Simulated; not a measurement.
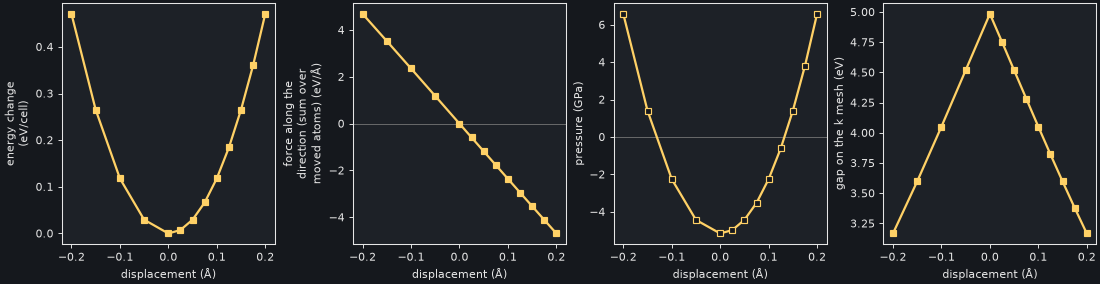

The picture above shows the energy change, force along the direction (sum over moved atoms), pressure and gap on the k mesh against displacement for BN, space group F-43m (No. 216).

Cell as given: a = 2.564 Å, b = 2.564 Å, c = 2.564 Å, α = 60.00°, β = 60.00°, γ = 60.00°; 2 atoms.

How it was computed, with an electronic-structure code: all atoms of one element of a crystal moved along a line, all else fixed, by plane-wave density functional theory with PAW datasets, free energies less that of the undisturbed cell, pressure positive in compression; scalar-relativistic. Level: r2SCAN, no spin polarisation.

- wave cutoff: 500 eV
- k mesh: 12×12×12
- occupations: Gaussian
- smearing width: 0.05 eV
- k shift: (0, 0, 0) (mesh steps)
- start: as given
- moved element: B
- direction: (0.7071, 0.7071, 0) (Cartesian unit vector)

The points at displacement −0.15, −0.05, 0.1 and 0.2 follow from computed ones by symmetry.

Give the values behind the plot as a table.

```csv
displacement (Å),energy change (eV/cell),force along the direction (sum over moved atoms) (eV/Å),pressure (GPa),gap on the k mesh (eV)
-0.200,0.4708,4.69,6.6,3.167
-0.150,0.2653,3.53,1.4,3.598
-0.100,0.1180,2.36,-2.3,4.051
-0.050,0.0295,1.18,-4.4,4.518
0.000,0.0000,0.00,-5.2,4.985
0.025,0.0074,-0.59,-5.0,4.753
0.050,0.0295,-1.18,-4.4,4.518
0.075,0.0664,-1.77,-3.5,4.284
0.100,0.1180,-2.36,-2.3,4.051
0.125,0.1843,-2.94,-0.6,3.822
0.150,0.2653,-3.53,1.4,3.598
0.175,0.3608,-4.11,3.8,3.379
0.200,0.4708,-4.69,6.6,3.167
```

Note: reference crystal is not relaxed.

Run times: 9 of the runs behind this (r2SCAN single point; inputs of 2 atoms) took 7.2 to 7.9 s of wall time each (median 7.8 s), on one thread of AMD EPYC (Zen 3), where recorded. Some hosts were shared with other jobs. The program was a development build.
